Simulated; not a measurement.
# Ti2Be17: geometry relaxation (part 1 of 2)

System: Ti2Be17 (P6₃/mmc, 38 atoms in the cell).
Method: DFT PBE, scalar-relativistic, plane waves, PAW, no spin polarisation.

The structure derives from a Materials Project entry. It belongs to a series of runs on one base structure; here: structure listed in a database for this formula (P6_3/mmc, No. 194).

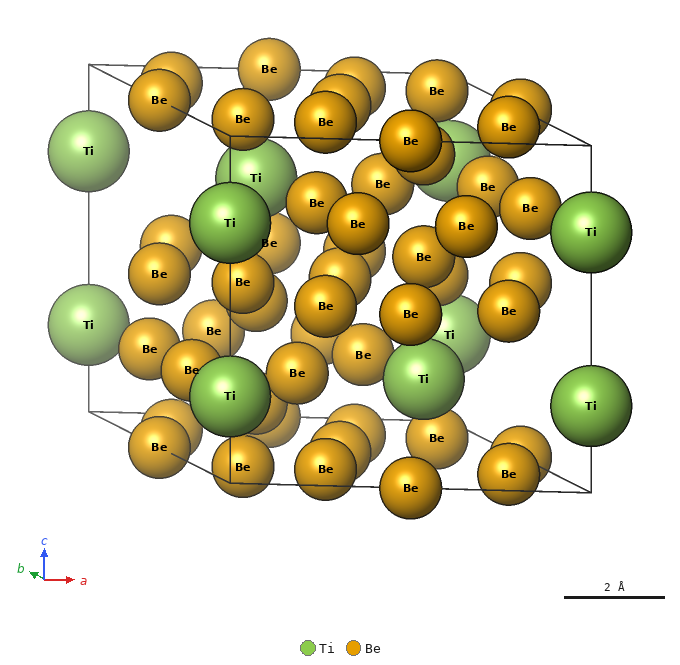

*The starting structure (spheres-only view of the cell of the calculation, seen slightly off an axis).*

### The input
```yaml
crystal:
  lattice:
    - [7.3437793336, 0.0, 0.0]
    - [-3.6718896668, 6.3598994627, 0.0]
    - [0.0, 0.0, 7.16998013]
  atoms:
    - { symbol: Ti, position: [0.0, 0.0, 0.25] }
    - { symbol: Ti, position: [0.0, 0.0, 0.75] }
    - { symbol: Ti, position: [0.33333333, 0.66666667, 0.75] }
    - { symbol: Ti, position: [0.66666667, 0.33333333, 0.25] }
    - { symbol: Be, position: [0.33333333, 0.66666667, 0.39786039] }
    - { symbol: Be, position: [0.66666667, 0.33333333, 0.60213961] }
    - { symbol: Be, position: [0.66666667, 0.33333333, 0.89786039] }
    - { symbol: Be, position: [0.33333333, 0.66666667, 0.10213961] }
    - { symbol: Be, position: [0.5, 0.5, 0.5] }
    - { symbol: Be, position: [0.5, 0.0, 0.5] }
    - { symbol: Be, position: [0.0, 0.5, 0.5] }
    - { symbol: Be, position: [0.5, 0.5, 0.0] }
    - { symbol: Be, position: [0.5, 0.0, 0.0] }
    - { symbol: Be, position: [0.0, 0.5, 0.0] }
    - { symbol: Be, position: [0.33056524, 0.36963347, 0.25] }
    - { symbol: Be, position: [0.63036653, 0.96093177, 0.25] }
    - { symbol: Be, position: [0.03906823, 0.66943476, 0.25] }
    - { symbol: Be, position: [0.63036653, 0.66943476, 0.25] }
    - { symbol: Be, position: [0.03906823, 0.36963347, 0.25] }
    - { symbol: Be, position: [0.33056524, 0.96093177, 0.25] }
    - { symbol: Be, position: [0.66943476, 0.63036653, 0.75] }
    - { symbol: Be, position: [0.36963347, 0.03906823, 0.75] }
    - { symbol: Be, position: [0.96093177, 0.33056524, 0.75] }
    - { symbol: Be, position: [0.36963347, 0.33056524, 0.75] }
    - { symbol: Be, position: [0.96093177, 0.63036653, 0.75] }
    - { symbol: Be, position: [0.66943476, 0.03906823, 0.75] }
    - { symbol: Be, position: [0.16429482, 0.83570518, 0.51507527] }
    - { symbol: Be, position: [0.16429482, 0.32858963, 0.51507527] }
    - { symbol: Be, position: [0.67141037, 0.83570518, 0.51507527] }
    - { symbol: Be, position: [0.83570518, 0.16429482, 0.48492473] }
    - { symbol: Be, position: [0.83570518, 0.67141037, 0.48492473] }
    - { symbol: Be, position: [0.32858963, 0.16429482, 0.48492473] }
    - { symbol: Be, position: [0.83570518, 0.16429482, 0.01507527] }
    - { symbol: Be, position: [0.83570518, 0.67141037, 0.01507527] }
    - { symbol: Be, position: [0.32858963, 0.16429482, 0.01507527] }
    - { symbol: Be, position: [0.16429482, 0.83570518, 0.98492473] }
    - { symbol: Be, position: [0.16429482, 0.32858963, 0.98492473] }
    - { symbol: Be, position: [0.67141037, 0.83570518, 0.98492473] }
basis:
  ecutwfc: 420
kpoints:
  mp_grid: { grid: [6, 6, 6] }
hamiltonian:
  xc: pbe
scf:
  occupations: { method: gaussian, width: 0.1 }
output:
  forces: true
  stress: true
  eigenvalues: true
relax:
  adjacent_minimum: "off"
  f_tol: 0.01
  max_steps: 80
  cell: { stress_tol: 0.05 }
```

Run on 1 thread of Arm Neoverse V1, 24 GiB of memory available, shared host.

Run as:
```bash
dft run input.yaml --threads 1 --pin off --max-ram 2560MiB --backend cpu --events-out ev --progress --plain --runs-dir out
```

### The program's output
```
Engine: dft, aarch64-unknown-linux-gnu
Pseudopotentials: kind: paw
Pseudopotential: Ti, paw, valence charge 12, recommended cutoff 420 eV (normal), Ti.paw
Pseudopotential: Be, paw, valence charge 2, recommended cutoff 420 eV (normal), Be.paw
Functional definition: PBE
  parameter kappa = 0.804
  parameter beta = 0.06672455060314922
  exchange = pbe_x(kappa = kappa, mu = beta*pi^2/3)
  correlation = pbe_c(beta = beta)
Crystal: 38 atoms, lattice volume = 334.879 Å³
Basis set: ecut = 420 eV, 6587 PW (Γ), exchange–correlation on 100×100×96 points (8 copies of the dense FFT grid, shifted against one another)
Bands: 96, of which v1, the nominal top of the filled ones, is band 58 counted from 1 (57 counted from 0)
Symmetry: 24 space group operations
Space group: P63/mmc (ITA 194), of the structure as read, at distance tolerance 6.9e-5 Å
k-points: 28 of 216
Non-local potential: Ti, projectors of the file, l = 0: 3, l = 1: 2, l = 2: 3, l = 3: 1
Non-local potential: Be, projectors of the file, l = 0: 2, l = 1: 2, l = 2: 1
PAW form: soft (Blöchl's): semilocal exchange-correlation on the pseudo side does not see the compensation charge
PAW one-centre angular grid: Ti, 590 points (default); XC on 64 Gauss nodes
PAW one-centre angular grid: Be, 110 points (default); XC on 64 Gauss nodes
Initial density: superposition of atomic densities (neutral atoms: chi_scale 0, normalization atom), corrected by the library's trained network
Initial wavefunctions: pseudopotential atomic-orbital guess
Functional: x = pbe(κ = 0.804, μ = 0.2195149727645171), c = pbe(β = 0.06672455060314922)
SCF iter   1: F=—  HF=-13160.154474 eV  |F-HF|=—  |Δ(HF+E_count)|=         —  Δρ=6.30e-3  dr2=3.33e-1  ethr=1.77e-3  ⟨swp⟩=8.8  Hψ=17183  notcnv=0  defer=292
preconditioner: auto → Kerker (q_TF=auto, 2.286 Å⁻¹)  [metal: Δε(μ)=0.012 eV  Ē_g=7.422 eV  σ=0.100 eV  W_gap=0.07  n_scr=70 (ndim 8)  ℏωp=18.6 eV  f_vac=0.000  D(μ)=7.42/eV (n_scr^D=46)]
SCF iter   2: F=—  HF=-13160.125776 eV  |F-HF|=—  |Δ(HF+E_count)|=   2.87e-2  Δρ=3.22e-3  dr2=9.51e-2  ethr=2.87e-4  ⟨swp⟩=1.0  Hψ=3109  notcnv=0  defer=332
SCF iter   3: F=—  HF=-13160.113332 eV  |F-HF|=—  |Δ(HF+E_count)|=   1.24e-2  Δρ=2.76e-4  dr2=3.08e-4  ethr=8.20e-5  ⟨swp⟩=2.0  Hψ=2283  notcnv=0  defer=332
SCF iter   4: F=—  HF=-13160.113258 eV  |F-HF|=—  |Δ(HF+E_count)|=   7.38e-5  Δρ=5.47e-5  dr2=1.29e-5  ethr=2.65e-7  ⟨swp⟩=2.0  Hψ=2953  notcnv=0  defer=332
SCF iter   5: F=—  HF=-13160.114571 eV  |F-HF|=—  |Δ(HF+E_count)|=   1.31e-3  Δρ=6.70e-6  dr2=1.50e-7  ethr=1.11e-8  ⟨swp⟩=2.0  Hψ=3265  notcnv=0  defer=368
SCF iter   6: F=-13160.114571 eV  HF=-13160.114571 eV  |F-HF|=3.70e-9  |Δ(HF+E_count)|=   1.26e-8  Δρ=1.34e-6  dr2=8.28e-9  ethr=8.62e-11  ⟨swp⟩=12.1  Hψ=14260  notcnv=0
SCF 1 converged in 6 iterations: F = -13160.114571 eV  dr2 = 8.28e-9
  greatest PAW one-centre occupation: 0.999 electrons in one spin orbital (limit 2), on the Ti atom at site 1 (counted from 0), in its partial waves of l = 0
relax step   1: F+E_penalty+E_count = -13160.11457144 eV  Δ(F+E_penalty+E_count) = +0.000e0 eV  max|allowed force component| = 3.825e-2 eV/Å  Δτ_max = 0.0000 Å  P = -0.432 GPa  Ω = 334.879 Å³  (6 SCF iters, dr2 threshold 1.00e-7 eV, accepted)
Crystal: 38 atoms, lattice volume = 334.189 Å³
Initial density: handed on by an earlier stage of this run
Initial wavefunctions: those handed on with the density
iter 1 solved again at ethr=6.78e-6 eV; its pass at ethr=3.10e-3 eV (dr2=7.86e-3 eV) is discarded
SCF iter   1: F=—  HF=-13160.116901 eV  |F-HF|=—  |Δ(HF+E_count)|=         —  Δρ=7.62e-4  dr2=7.94e-3  ethr=6.78e-6  ⟨swp⟩=1.6  Hψ=7605  notcnv=0
preconditioner: auto → Kerker (q_TF=auto, 2.287 Å⁻¹)  [metal: Δε(μ)=0.007 eV  Ē_g=7.396 eV  σ=0.100 eV  W_gap=0.04  n_scr=70 (ndim 8)  ℏωp=18.6 eV  f_vac=0.000  D(μ)=7.59/eV (n_scr^D=58)]
SCF iter   2: F=—  HF=-13160.116310 eV  |F-HF|=—  |Δ(HF+E_count)|=   5.91e-4  Δρ=4.00e-4  dr2=2.49e-3  ethr=6.78e-6  ⟨swp⟩=1.0  Hψ=2688  notcnv=0
SCF iter   3: F=—  HF=-13160.116014 eV  |F-HF|=—  |Δ(HF+E_count)|=   2.96e-4  Δρ=3.31e-5  dr2=6.70e-6  ethr=2.14e-6  ⟨swp⟩=1.0  Hψ=2688  notcnv=0
SCF iter   4: F=—  HF=-13160.117289 eV  |F-HF|=—  |Δ(HF+E_count)|=   1.27e-3  Δρ=7.28e-6  dr2=2.54e-7  ethr=4.57e-10  ⟨swp⟩=7.4  Hψ=13048  notcnv=0
iter 5 did not close the SCF: its close was put off for the readings that it lacked (scf_convergence_deferred on its scf_iter line)
SCF iter   5: F=-13160.117289 eV  HF=-13160.117289 eV  |F-HF|=2.19e-9  |Δ(HF+E_count)|=   6.55e-8  Δρ=1.24e-6  dr2=5.36e-9  ethr=2.19e-10  ⟨swp⟩=2.1  Hψ=3244  notcnv=0
SCF iter   6: F=-13160.117289 eV  HF=-13160.117289 eV  |F-HF|=1.27e-10  |Δ(HF+E_count)|=   1.38e-9  Δρ=2.60e-7  dr2=2.66e-10  ethr=4.62e-12  ⟨swp⟩=1.0  Hψ=6557  notcnv=0
SCF 2 converged in 6 iterations: F = -13160.117289 eV  dr2 = 2.66e-10
relax step   2: F+E_penalty+E_count = -13160.11728891 eV  Δ(F+E_penalty+E_count) = -2.717e-3 eV  max|allowed force component| = 1.764e-2 eV/Å  Δτ_max = 0.0028 Å  P = -0.166 GPa  Ω = 334.189 Å³  energy of the carried Pulay correction = +1.505e-4 eV  (6 SCF iters, dr2 threshold 5.30e-7 eV, accepted)
Crystal: 38 atoms, lattice volume = 333.730 Å³
Basis set: ecut = 420 eV, 6527 PW (Γ), exchange–correlation on 100×100×96 points (8 copies of the dense FFT grid, shifted against one another)
iter 1 solved again at ethr=2.83e-6 eV; its pass at ethr=3.10e-3 eV (dr2=3.28e-3 eV) is discarded
SCF iter   1: F=—  HF=-13160.117094 eV  |F-HF|=—  |Δ(HF+E_count)|=         —  Δρ=5.21e-4  dr2=3.31e-3  ethr=2.83e-6  ⟨swp⟩=1.0  Hψ=7532  notcnv=0
preconditioner: auto → Kerker (q_TF=auto, 2.288 Å⁻¹)  [metal: Δε(μ)=0.008 eV  Ē_g=7.402 eV  σ=0.100 eV  W_gap=0.05  n_scr=70 (ndim 8)  ℏωp=18.6 eV  f_vac=0.000  D(μ)=7.58/eV (n_scr^D=58)]
SCF iter   2: F=—  HF=-13160.116811 eV  |F-HF|=—  |Δ(HF+E_count)|=   2.83e-4  Δρ=2.73e-4  dr2=1.03e-3  ethr=2.83e-6  ⟨swp⟩=1.0  Hψ=2688  notcnv=0
SCF iter   3: F=—  HF=-13160.116661 eV  |F-HF|=—  |Δ(HF+E_count)|=   1.50e-4  Δρ=2.40e-5  dr2=3.22e-6  ethr=8.84e-7  ⟨swp⟩=1.0  Hψ=2688  notcnv=0
SCF iter   4: F=—  HF=-13160.117923 eV  |F-HF|=—  |Δ(HF+E_count)|=   1.26e-3  Δρ=5.12e-6  dr2=1.20e-7  ethr=2.78e-9  ⟨swp⟩=2.1  Hψ=3871  notcnv=0
iter 5 did not close the SCF: its close was put off for the readings that it lacked (scf_convergence_deferred on its scf_iter line)
SCF iter   5: F=-13160.117923 eV  HF=-13160.117923 eV  |F-HF|=6.88e-10  |Δ(HF+E_count)|=   3.01e-8  Δρ=8.15e-7  dr2=1.93e-9  ethr=1.04e-10  ⟨swp⟩=2.0  Hψ=3385  notcnv=0
SCF iter   6: F=-13160.117923 eV  HF=-13160.117923 eV  |F-HF|=4.91e-11  |Δ(HF+E_count)|=  6.13e-10  Δρ=1.95e-7  dr2=1.11e-10  ethr=1.67e-12  ⟨swp⟩=4.3  Hψ=9238  notcnv=0
SCF 3 converged in 6 iterations: F = -13160.117923 eV  dr2 = 1.11e-10
relax step   3: F+E_penalty+E_count = -13160.11792257 eV  Δ(F+E_penalty+E_count) = -6.337e-4 eV  max|allowed force component| = 1.013e-3 eV/Å  Δτ_max = 0.0023 Å  P = +0.011 GPa  Ω = 333.730 Å³  energy of the carried Pulay correction = +2.507e-4 eV  (6 SCF iters, dr2 threshold 7.81e-8 eV, accepted)
Initial wavefunctions: pseudopotential atomic-orbital guess (no wavefunctions were taken with the density)
iter 1 solved again at ethr=3.26e-10 eV; its pass at ethr=3.10e-3 eV (dr2=3.78e-7 eV) is discarded
SCF iter   1: F=—  HF=-13160.116412 eV  |F-HF|=—  |Δ(HF+E_count)|=         —  Δρ=3.86e-6  dr2=3.17e-8  ethr=3.26e-10  ⟨swp⟩=5.7  Hψ=30080  notcnv=0
preconditioner: auto → Kerker (q_TF=auto, 2.288 Å⁻¹)  [metal: Δε(μ)=0.010 eV  Ē_g=7.399 eV  σ=0.100 eV  W_gap=0.06  n_scr=70 (ndim 8)  ℏωp=18.6 eV  f_vac=0.000  D(μ)=7.63/eV (n_scr^D=58)]
SCF iter   2: F=—  HF=-13160.117686 eV  |F-HF|=—  |Δ(HF+E_count)|=   1.27e-3  Δρ=1.89e-6  dr2=5.08e-9  ethr=2.73e-11  ⟨swp⟩=2.0  Hψ=4425  notcnv=0
SCF iter   3: F=—  HF=-13160.117686 eV  |F-HF|=—  |Δ(HF+E_count)|=   3.11e-9  Δρ=1.26e-6  dr2=2.46e-9  ethr=4.38e-12  ⟨swp⟩=1.0  Hψ=2531  notcnv=0
iter 4 did not close the SCF: its close was put off for the readings that it lacked (scf_convergence_deferred on its scf_iter line)
SCF iter   4: F=-13160.117686 eV  HF=-13160.117686 eV  |F-HF|=2.36e-11  |Δ(HF+E_count)|=   2.22e-9  Δρ=9.64e-8  dr2=3.60e-11  ethr=2.12e-12  ⟨swp⟩=2.1  Hψ=3564  notcnv=0
iter 5 did not close the SCF: its close was put off for the readings that it lacked (scf_convergence_deferred on its scf_iter line)
SCF iter   5: F=-13160.117686 eV  HF=-13160.117686 eV  |F-HF|=1.82e-12  |Δ(HF+E_count)|=  3.64e-12  Δρ=3.47e-8  dr2=4.35e-12  ethr=1.00e-12  ⟨swp⟩=1.0  Hψ=2488  notcnv=0
iter 6 did not close the SCF: its close was put off for the readings that it lacked (scf_convergence_deferred on its scf_iter line)
SCF iter   6: F=-13160.117686 eV  HF=-13160.117686 eV  |F-HF|=1.82e-12  |Δ(HF+E_count)|=  1.82e-12  Δρ=8.49e-9  dr2=2.41e-13  ethr=1.00e-12  ⟨swp⟩=1.0  Hψ=2488  notcnv=0
iter 7 did not close the SCF: its close was put off for the readings that it lacked (scf_convergence_deferred on its scf_iter line)
SCF iter   7: F=-13160.117686 eV  HF=-13160.117686 eV  |F-HF|=5.46e-12  |Δ(HF+E_count)|=    0.00e0  Δρ=3.54e-9  dr2=4.68e-14  ethr=1.00e-12  ⟨swp⟩=1.0  Hψ=2488  notcnv=0
SCF iter   8: F=-13160.117686 eV  HF=-13160.117686 eV  |F-HF|=3.64e-12  |Δ(HF+E_count)|=  5.46e-12  Δρ=1.52e-9  dr2=7.99e-15  ethr=1.00e-12  ⟨swp⟩=5.9  Hψ=8095  notcnv=0
SCF 4 converged in 8 iterations: F = -13160.117686 eV  dr2 = 7.99e-15
relax step   4: F+E_penalty+E_count = -13160.11768626 eV  Δ(F+E_penalty+E_count) = +2.363e-4 eV  max|allowed force component| = 1.015e-3 eV/Å  Δτ_max = 0.0000 Å  P = +0.010 GPa  Ω = 333.730 Å³  stress off target by 2.44e-2 GPa  SCF on the basis re-selected at this cell (its energy is not comparable with the rows above)  (8 SCF iters)
```

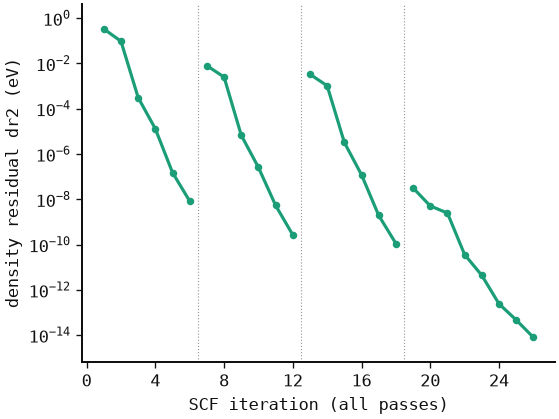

*Convergence of the self-consistent field: density residual dr2 against the SCF iteration. The dotted lines part the SCF passes of the relaxation: geometry steps, rejected trials and re-solves on a re-selected basis.*

The passes take 6, 6, 6 and 8 iterations.

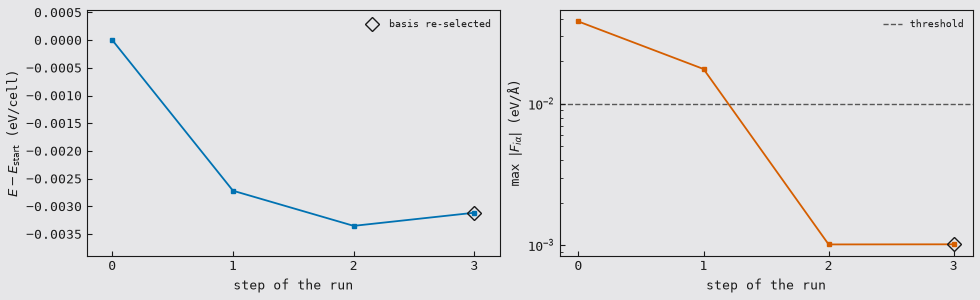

*Progress of the relaxation, step by step (the first geometry is step 0 here and step 1 in the log).*

The energy falls by 3.4 meV per cell of the calculation in 2 geometry steps. Largest force component: 0.038 eV/Å at the start, 0.001 eV/Å at the end. Pressure: −0.43 GPa at the start and 0.01 GPa at the end. The largest moves relative to the cell, 0.005 Å, are those of 12 atoms (Be15, Be16, Be17, Be18 and others). Ti stays in place. A last SCF at the same geometry on a re-selected plane-wave basis shifts the energy by +0.2 meV per cell of the calculation. (Atoms are counted from 1 in the order of the input.)

```
basis re-selected at this cell: Δ(F+E_penalty+E_count) = +2.363e-4 eV, ΔP = -0.001 GPa vs the last step (what re-selecting the basis moved, of the pressure what is left beyond the Pulay correction that the steps carried, after the strain that the cell walked since its last selection, with what the two solves' SCF thresholds leave and, on support functions, any second-order correction that the steps lacked; it is no measure of the basis error at this ecutwfc). This SCF's stress stands 2.44e-2 GPa from its target on what of the cell is left free (relax.cell.stress_tol is 5.00e-2 GPa) and its largest allowed force component is 1.02e-3 eV/Å (relax.f_tol is 1.00e-2 eV/Å): within both
SCF converged after 8 iterations
Free energy (F): -13160.117686 eV
Harris-Foulkes:  -13160.117686 eV  (|F-HF|=3.64e-12)
Internal energy: -13160.079553 eV  (E = F + TS)
E sigma→0 (E₀):  -13160.098620 eV
Entropy (-TS):   -0.038133 eV (-1.003 meV/atom)
Fermi energy:    8.632880 eV
--- Per-component energies (eV) ---
  E_band       = -568.111531
  E_kinetic    = 1803.981750
  E_local      = -4722.552903  (includes V_loc(G=0)·N_el)
  E_nonlocal   = 187.428270
  E_hartree    = 2046.990713
  E_xc         = -1066.102718
  E_vxc        = -1199.819277  (∫ρ·V_xc dr)
  E_paw        = -6216.262458  (= ΣΔE_a)
  E_vpaw       = -731.131245  (= ΣTr[D̂ρ^β])
  E_aug_tail   = 0.000443  (compensation charges beyond the density's cutoff)
  E_ewald      = -5193.562650
  E_smearing   = -0.038133  (= −TS)
  E_closure    = 0.000000  (closes the sum)
  Σ components = -13160.117686   (vs F -13160.117686, Δ=0.00e0)
--- Forces (eV/Å), atoms counted from 1 ---
  atom   1  Ti     0.00000000     0.00000000     0.00000000
  atom   2  Ti     0.00000000     0.00000000     0.00000000
  atom   3  Ti     0.00000000    -0.00000000     0.00000000
  atom   4  Ti     0.00000000     0.00000000     0.00000000
  atom   5  Be    -0.00000000     0.00000000    -0.00096066
  atom   6  Be     0.00000000    -0.00000000     0.00096066
  atom   7  Be     0.00000000    -0.00000000    -0.00096066
  atom   8  Be     0.00000000     0.00000000     0.00096066
  atom   9  Be    -0.00000000     0.00000000    -0.00000000
  atom  10  Be    -0.00000000     0.00000000    -0.00000000
  atom  11  Be    -0.00000000     0.00000000    -0.00000000
  atom  12  Be    -0.00000000     0.00000000     0.00000000
  atom  13  Be     0.00000000     0.00000000    -0.00000000
  atom  14  Be    -0.00000000    -0.00000000     0.00000000
  atom  15  Be     0.00054282     0.00085864     0.00000000
  atom  16  Be    -0.00101502     0.00004077     0.00000000
  atom  17  Be     0.00047220    -0.00089942     0.00000000
  atom  18  Be    -0.00047220    -0.00089942     0.00000000
  atom  19  Be    -0.00054282     0.00085864     0.00000000
  atom  20  Be     0.00101502     0.00004077     0.00000000
  atom  21  Be    -0.00054282    -0.00085864     0.00000000
  atom  22  Be     0.00101502    -0.00004077     0.00000000
  atom  23  Be    -0.00047220     0.00089942     0.00000000
  atom  24  Be     0.00047220     0.00089942     0.00000000
  atom  25  Be     0.00054282    -0.00085864     0.00000000
  atom  26  Be    -0.00101502    -0.00004077     0.00000000
  atom  27  Be    -0.00008354     0.00004823    -0.00016844
  atom  28  Be    -0.00000000    -0.00009646    -0.00016844
  atom  29  Be     0.00008354     0.00004823    -0.00016844
  atom  30  Be     0.00008354    -0.00004823     0.00016844
  atom  31  Be     0.00000000     0.00009646     0.00016844
  atom  32  Be    -0.00008354    -0.00004823     0.00016844
  atom  33  Be     0.00008354    -0.00004823    -0.00016844
  atom  34  Be    -0.00000000     0.00009646    -0.00016844
  atom  35  Be    -0.00008354    -0.00004823    -0.00016844
  atom  36  Be    -0.00008354     0.00004823     0.00016844
  atom  37  Be     0.00000000    -0.00009646     0.00016844
  atom  38  Be     0.00008354     0.00004823     0.00016844
  max |Σ_I F_I| component: 2.06e-17 eV/Å
--- Stress (GPa, compression-positive) ---
        0.024418       0.000000       0.000000
        0.000000       0.024418       0.000000
        0.000000       0.000000      -0.017819
  P = ⅓ Tr σ = 0.0103 GPa (0.103 kbar)
--- Band table (eV; the first three rows and the last of 28) ---
  k-point 0: bands = ["-48.0961", "-48.0933", "-48.0887", "-48.0887", "-24.3776", "-24.3776", "-24.3769", "-24.3769", "-24.3703", "-24.3703", "-24.3660", "-24.3660", "-24.3503", "-24.3274", "-24.3273", "-24.3049", "-1.3925", "0.4540", "0.7566", "1.0282", "1.0282", "1.4764", "1.4764", "2.1202", "2.5376", "2.6325", "2.6325", "2.9282", "2.9282", "3.4953", "3.4953", "3.7555", "4.1313", "4.1313", "4.2656", "5.0822", "5.2271", "5.3674", "5.5666", "6.1835", "6.4045", "6.4045", "6.5191", "6.5191", "6.6919", "6.6919", "6.8730", "6.8730", "7.2649", "7.4364", "7.4996", "7.4996", "7.6917", "7.6917", "7.7038", "7.7038", "7.9338", "9.0737", "9.0737", "9.3224", "9.3224", "9.4061", "9.4061", "10.5443", "10.5443", "10.5631", "10.5631", "10.8866", "10.8866", "10.9792", "11.3703", "11.6831", "11.6831", "11.7822", "11.8533", "11.8533", "12.1337", "12.1923", "12.1923", "12.4119", "12.5807", "12.5807", "12.7757", "12.7757", "12.9647", "13.1530", "13.2768", "13.3625", "13.3625", "13.5489", "13.8964", "13.8964", "14.0681", "14.0681", "14.1768", "14.1768"]
```

Run time: the PBE cell relaxation behind this (38 atoms in its input) took 7.2 min on one thread of Arm Neoverse V1. The machine was shared, and the program was a development build.
